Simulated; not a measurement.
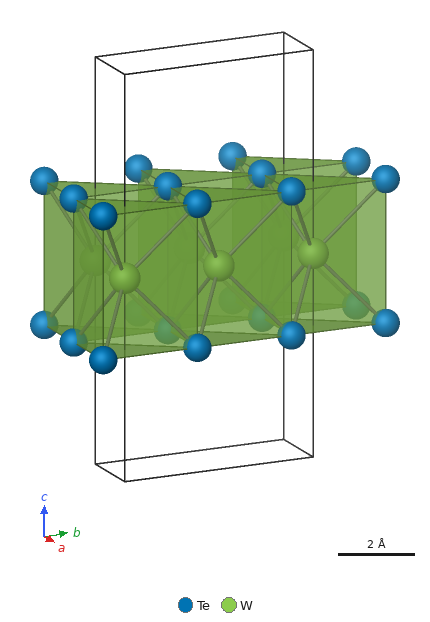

Fig. 1: The structure as given in the input (polyhedral view of the 1 × 2 repeat of the cell, with the vacuum cut short, seen slightly off an axis; polyhedra are completed across the faces of the cell).

**Single-point calculation, with input and output: WTe₂**

WTe₂ (3 atoms in the cell), computed with DFT, PBEsol, plane waves, PAW, PAW set soft_1, no spin polarisation.

The structure derives from a Materials Project entry. Some settings of this run were made unusual or wrong on purpose.

**The input**
```yaml
crystal:
  lattice:
    - [3.3998580344, 0.0, 0.0]
    - [-1.6999290172, 2.9443634271, 0.0]
    - [0.0, 0.0, 18.377932605]
  atoms:
    - { symbol: Te, position: [0.3333333333, 0.6666666667, 0.8958570235] }
    - { symbol: Te, position: [0.3333333333, 0.6666666667, 0.1041429765] }
    - { symbol: W, position: [0.0, 0.0, 0.0] }
basis:
  ecutwfc: 420
kpoints:
  mp_grid: { grid: [1, 1, 1] }
hamiltonian:
  xc: pbesol
  pseudopotentials: { kind: paw, paw: { folder: soft_1 } }
scf:
  occupations: { method: gaussian, width: 0.05 }
  max_iter: 75
output:
  forces: true
  eigenvalues: true
  stress: true
```

Command:
```bash
dft run input.yaml --threads 1 --pin off --max-ram 2048MiB --backend cpu --events-out ev --progress --plain --runs-dir out
```

**What the program printed**
```
Warning: [file] the record states the generating functional pbe (its physics header spells it `PBE`), which answers neither for hamiltonian.xc's functional nor for the pbesol family's — results may be inconsistent (PPs are generated against a specific XC)
Warning: [file] the record states the generating functional pbe (its physics header spells it `PBE`), which answers neither for hamiltonian.xc's functional nor for the pbesol family's — results may be inconsistent (PPs are generated against a specific XC)
Engine: dft, aarch64-unknown-linux-gnu
Pseudopotentials: kind: paw
Pseudopotential: Te, paw, valence charge 16, recommended cutoff 420 eV (normal), [file]
Pseudopotential: W, paw, valence charge 14, recommended cutoff 420 eV (normal), [file]
Functional definition: PBEsol
  exchange = pbesol_x
  correlation = pbesol_c
Crystal: 3 atoms, lattice volume = 183.971 Å³
Basis set: ecut = 420 eV, 3601 PW (Γ), exchange–correlation on 48×48×250 points (8 copies of the dense FFT grid, shifted against one another)
Bands: 28, of which v1, the nominal top of the filled ones, is band 23 counted from 1 (22 counted from 0)
Symmetry: 12 space group operations
Space group: P-6m2 (ITA 187), of the structure as read, at distance tolerance 5.7e-5 Å
k-points: 1
Non-local potential: Te, projectors of the file, l = 0: 2, l = 1: 2, l = 2: 2, l = 3: 1
Non-local potential: W, projectors of the file, l = 0: 3, l = 1: 2, l = 2: 2, l = 3: 1
PAW form: soft (Blöchl's): semilocal exchange-correlation on the pseudo side does not see the compensation charge
PAW frozen core: Te, regenerated for the run's functional, and the local potential with it (the file was generated under x = pbe(κ = 0.804, μ = 0.2195149727645171), c = pbe(β = 0.06672455060314922))
PAW frozen core: W, regenerated for the run's functional, and the local potential with it (the file was generated under x = pbe(κ = 0.804, μ = 0.2195149727645171), c = pbe(β = 0.06672455060314922))
PAW one-centre angular grid: Te, 590 points (default); XC on 64 Gauss nodes
PAW one-centre angular grid: W, 590 points (default); XC on 64 Gauss nodes
Initial density: superposition of atomic densities (neutral atoms: chi_scale 0, normalization atom)
Initial wavefunctions: pseudopotential atomic-orbital guess
Functional: x = pbesol(κ = 0.804, μ = 0.12345679012345678), c = pbesol(β = 0.046)
SCF iter   1: F=—  HF=-24057.599482 eV  |F-HF|=—  |Δ(HF+E_count)|=         —  Δρ=8.48e-2  dr2=5.85e1  ethr=3.10e-3  ⟨swp⟩=8.0  Hψ=137  notcnv=0
preconditioner: auto → Resta (q_TF=auto, 2.166 Å⁻¹)  ε∞=2.9  [insulator: Δε(μ)=4.477 eV  Ē_g=8.492 eV  σ=0.050 eV  W_gap=1.00  n_scr=30 (ndim 8)  ℏωp=11.6 eV  f_vac=0.578  D(μ)=0.00/eV (n_scr^D=0)  ε∞_Penn≈2.9  vacuum switching on, ρ_ref=5.2e-3 e/Å³]
SCF iter   2: F=—  HF=-24062.543129 eV  |F-HF|=—  |Δ(HF+E_count)|=    4.94e0  Δρ=1.14e-1  dr2=1.27e2  ethr=3.10e-3  ⟨swp⟩=4.0  Hψ=77  notcnv=0  defer=1
SCF iter   3: F=—  HF=-24051.403822 eV  |F-HF|=—  |Δ(HF+E_count)|=    1.11e1  Δρ=4.50e-2  dr2=9.20e0  ethr=3.10e-3  ⟨swp⟩=6.0  Hψ=88  notcnv=0
SCF iter   4: F=—  HF=-24050.568681 eV  |F-HF|=—  |Δ(HF+E_count)|=   8.35e-1  Δρ=1.37e-2  dr2=9.20e-1  ethr=3.10e-3  ⟨swp⟩=3.0  Hψ=56  notcnv=0  defer=1
SCF iter   5: F=—  HF=-24050.520082 eV  |F-HF|=—  |Δ(HF+E_count)|=   4.86e-2  Δρ=6.15e-3  dr2=5.09e-1  ethr=2.00e-3  ⟨swp⟩=3.0  Hψ=42  notcnv=0  defer=1
SCF iter   6: F=—  HF=-24050.477151 eV  |F-HF|=—  |Δ(HF+E_count)|=   4.29e-2  Δρ=3.97e-3  dr2=9.60e-2  ethr=1.11e-3  ⟨swp⟩=2.0  Hψ=40  notcnv=0  defer=1
SCF iter   7: F=—  HF=-24050.466345 eV  |F-HF|=—  |Δ(HF+E_count)|=   1.08e-2  Δρ=3.49e-3  dr2=6.05e-2  ethr=2.09e-4  ⟨swp⟩=2.0  Hψ=32  notcnv=0  defer=1
SCF iter   8: F=—  HF=-24050.456237 eV  |F-HF|=—  |Δ(HF+E_count)|=   1.01e-2  Δρ=1.92e-3  dr2=2.31e-2  ethr=1.31e-4  ⟨swp⟩=2.0  Hψ=35  notcnv=0  defer=1
SCF iter   9: F=—  HF=-24050.452251 eV  |F-HF|=—  |Δ(HF+E_count)|=   3.99e-3  Δρ=1.06e-3  dr2=5.10e-3  ethr=5.02e-5  ⟨swp⟩=2.0  Hψ=38  notcnv=0  defer=1
SCF iter  10: F=—  HF=-24050.451293 eV  |F-HF|=—  |Δ(HF+E_count)|=   9.58e-4  Δρ=5.97e-5  dr2=1.28e-5  ethr=1.11e-5  ⟨swp⟩=3.0  Hψ=36  notcnv=0  defer=1
SCF iter  11: F=—  HF=-24050.451302 eV  |F-HF|=—  |Δ(HF+E_count)|=   8.88e-6  Δρ=2.32e-5  dr2=1.86e-6  ethr=2.78e-8  ⟨swp⟩=3.0  Hψ=57  notcnv=0  defer=1
SCF iter  12: F=-24050.451302 eV  HF=-24050.451302 eV  |F-HF|=3.49e-8  |Δ(HF+E_count)|=   2.62e-7  Δρ=5.29e-6  dr2=9.83e-8  ethr=2.17e-10  ⟨swp⟩=12.0  Hψ=193  notcnv=0
SCF 1 converged in 12 iterations: F = -24050.451302 eV  dr2 = 9.83e-8
  greatest PAW one-centre occupation: 0.999 electrons in one spin orbital (limit 2), on the W atom at site 2 (counted from 0), in its partial waves of l = 0
```

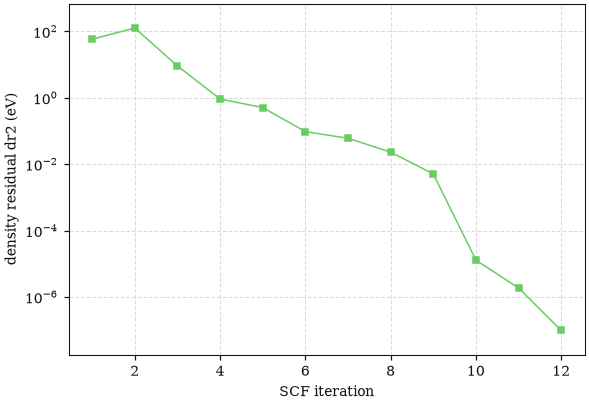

Fig. 2: Convergence of the self-consistent field: density residual dr2 against the SCF iteration. The residual comes down, with one marked jump up, by a factor of about 2, at step 2.

```
SCF converged after 12 iterations
Free energy (F): -24050.451302 eV
Harris-Foulkes:  -24050.451302 eV  (|F-HF|=3.49e-8)
Internal energy: -24050.451302 eV  (E = F + TS)
E sigma→0 (E₀):  -24050.451302 eV
Fermi energy:    3.672799 eV
--- Per-component energies (eV) ---
  E_band       = -1091.269105
  E_kinetic    = 783.293697
  E_local      = -30869.650587  (includes V_loc(G=0)·N_el)
  E_nonlocal   = 123.449465
  E_hartree    = 15141.667915
  E_xc         = -506.271345
  E_vxc        = -432.352021  (∫ρ·V_xc dr)
  E_paw        = -17652.102156  (= ΣΔE_a)
  E_vpaw       = -979.397307  (= ΣTr[D̂ρ^β])
  E_aug_tail   = 0.000323  (compensation charges beyond the density's cutoff)
  E_ewald      = 8928.189906
  E_core_change = 0.971480  (= ΣΔE_core)
  E_smearing   = -0.000000  (= −TS)
  E_closure    = 0.000000  (closes the sum)
  Σ components = -24050.451302   (vs F -24050.451302, Δ=0.00e0)
--- Forces (eV/Å), atoms counted from 1 ---
  atom   1  Te    -0.00000000    -0.00000000     3.36715552
  atom   2  Te    -0.00000000    -0.00000000    -3.36715552
  atom   3  W      0.00000000     0.00000000     0.00000000
  max |Σ_I F_I| component: 8.88e-16 eV/Å
--- Stress (GPa, compression-positive) ---
       12.254809       0.000000       0.000000
        0.000000      12.254809       0.000000
        0.000000       0.000000     -11.225035
  P = ⅓ Tr σ = 4.4282 GPa (44.282 kbar)
--- Band table (eV) ---
  k-point 0: bands = ["-69.2622", "-35.7287", "-35.7287", "-35.7246", "-35.7246", "-35.5614", "-35.5614", "-35.5596", "-35.5559", "-35.5531", "-35.5531", "-33.7237", "-33.5018", "-33.5018", "-12.0933", "-11.3730", "-3.8131", "-1.0294", "1.5125", "1.5125", "1.7195", "2.0851", "2.0851", "5.2605", "5.2605", "5.4187", "5.4187", "6.1790"]
```

**Outcome**

- outcome: converged
- space group (tolerance 0.01 Å): P-6m2 (187)
- electrons treated: 46
- free energy: −24050.4513 eV
- Fermi energy: 3.673 eV
- gap on the k-point mesh: 3.18 eV
- pressure: 4.43 GPa
- largest force (length of the vector): 3.367 eV/Å
- hardware: 1 thread of Arm Neoverse V1, 24 GiB of memory available, shared host
- wall time: 1.4 s
- peak memory: 0.32 GiB

The input was spoiled on purpose: one k-point for a small cell (`kpoints.mp_grid.grid`). One point cannot sample the zone of a small cell. The run converged all the same; its numbers are those of the faulty input and shouldn't be used. The program warns: the PAW datasets were made with another functional.
